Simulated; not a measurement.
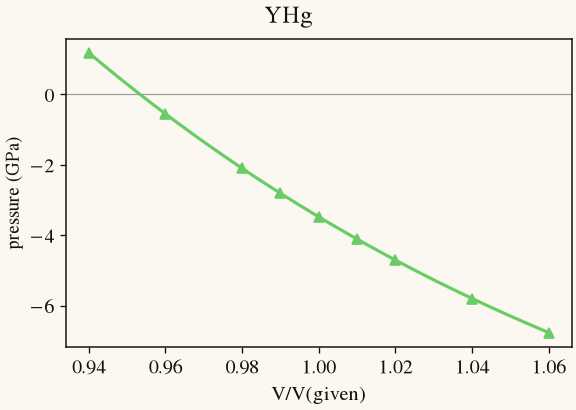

How it was computed, with an electronic-structure code: periodic Kohn-Sham DFT of a crystal at fixed atoms, scaled to the stated factor times the given cell; pressure positive in compression. Level: LDA, no spin-orbit coupling.

method frozen-core PAW; relativity scalar; k mesh 11×11×11; occupations Fermi–Dirac; smearing width 0.08 eV; wave cutoff 420 eV; PAW set soft_2.

Cell as given: a = 3.682 Å, b = 3.682 Å, c = 3.682 Å, α = 90.00°, β = 90.00°, γ = 90.00°; 2 atoms.

Pressure against V/V(given) for YHg, space group Pm-3m (No. 221).

V(given) is 24.96 Å³/atom.

The pressure falls from 1.183 GPa at V/V(given) 0.94 to −6.771 GPa at 1.06, and changes sign near 0.95. The volume at zero pressure from a fit of the pressures is 23.8 Å³/atom. The bulk modulus from that fit is 81.1 GPa.

Keep in mind: PAW files made with PBE; no spin-orbit coupling on heavy atoms.

Run times: 9 timed runs behind this (inputs of 2 atoms) took 3.4 to 13 s of wall time each (median 4.5 s), on one thread of Intel Xeon Platinum 8488C (Sapphire Rapids). The hosts were shared, and the program was a development build.
